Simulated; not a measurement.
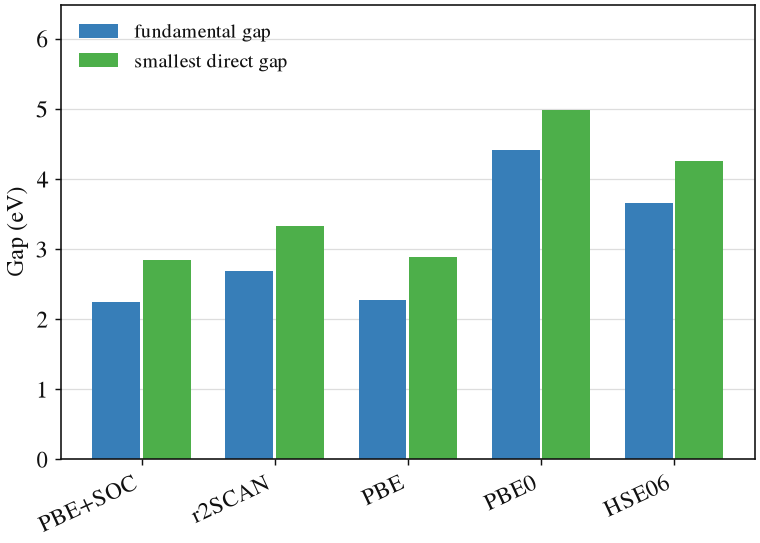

Gaps of Ta2O5, space group Cmmm (No. 65), 7 atoms in the cell, at several levels of theory on one cell (plane waves and PAW; edges over the mesh and the special points).

Q: How does the gap depend on the level, and does its kind change?

A: In rising order: PBE+SOC 2.24 eV, PBE 2.27 eV, r2SCAN 2.69 eV, HSE06 3.65 eV and PBE0 4.41 eV. It is indirect at every level.

Timing: 5 timed runs behind this (inputs of 7 atoms) took 9.9 to 90 s of wall time each (median 83 s), on 4 threads of Arm Neoverse V1. The hosts were shared, and the program was a development build.
